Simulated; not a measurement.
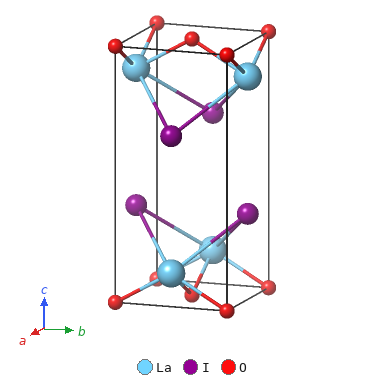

System: LaIO, space group P4/nmm (No. 129). The picture shows the cell.

Starting cell:
```yaml
crystal:
  lattice:
    - [4.15245, 0.00000, 0.00000]
    - [0.00000, 4.15245, 0.00000]
    - [0.00000, 0.00000, 9.12835]
  atoms:
    - { symbol: La, position: [0.00000, 0.50000, 0.12981] }
    - { symbol: La, position: [0.50000, 0.00000, 0.87019] }
    - { symbol: I, position: [0.00000, 0.50000, 0.66588] }
    - { symbol: I, position: [0.50000, 0.00000, 0.33412] }
    - { symbol: O, position: [0.00000, 0.00000, 0.00000] }
    - { symbol: O, position: [0.50000, 0.50000, 0.00000] }
```

Computed with an electronic-structure code: Born effective charges by linear response at the zone centre, in units of the proton charge, Cartesian axes of the given cell; DFT, PBE, plane waves, PAW. Level: PBE, no spin polarisation.

- periodic directions: 3
- potentials: PAW
- wave cutoff: 420 eV
- k mesh: 6×6×2

What does the calculation give for the mean Born effective charge of each atom? The cases: La 1; La 2; I 1; I 2; O 1; O 2.

La 1 and La 2 share the largest size, 4.12 e, and the charges add up to 0.00 e. La 1 and La 2 are equally anisotropic; for La 1: its diagonal components run from 3.26 to 4.54 e. The Born charge xx, in e, is 4.543 for La 1, 4.543 for La 2, −1.429 for I 1, −1.429 for I 2, −3.114 for O 1 and −3.114 for O 2. The Born charge zz, in e, is 3.262 for La 1, 3.262 for La 2, −0.926 for I 1, −0.926 for I 2, −2.336 for O 1 and −2.336 for O 2.

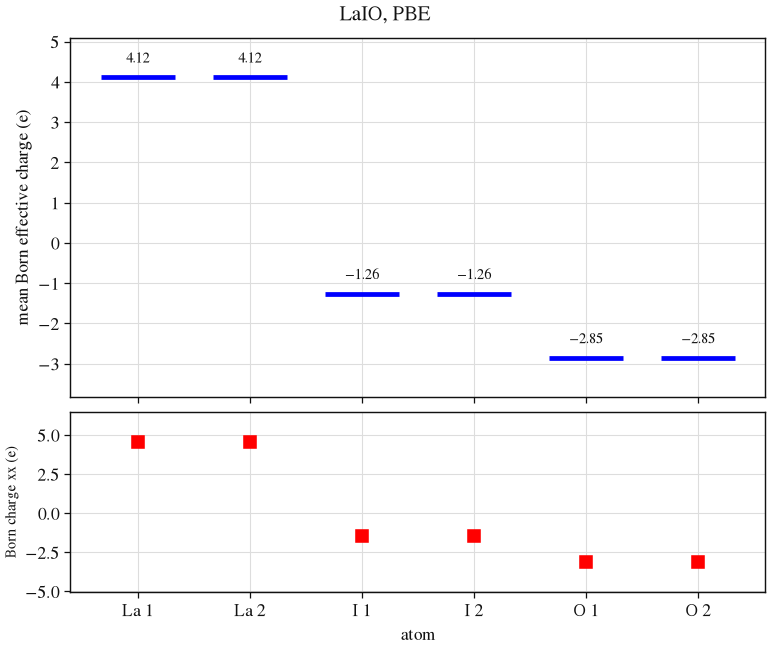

The run behind this (6 atoms in its input) needed 88 s (wall time) on 2 threads of AMD EPYC 7R13 (Zen 3). The command was `dft run input.yaml --threads 2 --pin off --max-ram 29491MiB --backend cpu --events-out ev --progress --plain --runs-dir out`. The host was shared, so the time is rough. The program was a development build.
